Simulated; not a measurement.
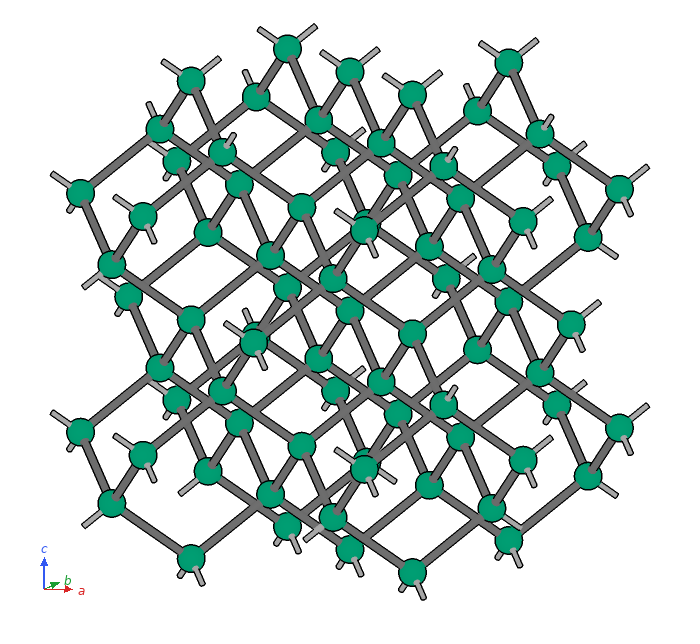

The picture shows a finite piece of the underlying net of a crystal structure, nodes on the atoms' positions. Nodes are coloured by topological kind. Short stubs are edges that leave the cut-out.

> Describe the net.

A uninodal 4-connected, three-periodic net. It is the dia net, known from diamond, zinc blende and cristobalite.

> Give point symbol and coordination sequence.

6⁶, sequence 4, 12, 24, 42, 64.

Origin of the net. C (space group Fd-3m, No. 227): the geometry relaxed with DFT PBE, scalar-relativistic, plane waves, PAW. Bonds are taken as C–C below 1.7 Å; no other contact counts. Simplification: prune 0- and 1-connected atoms, fold 2-connected ones into links. C is a 4-connected node.

Run time: a run of the PBE cell relaxation behind this (2 atoms in its input) needed 2.2 s on 4 threads of AMD EPYC 7R43 (Zen 3), with a peak memory of 0.33 GiB. The host was shared, and the program was a development build.
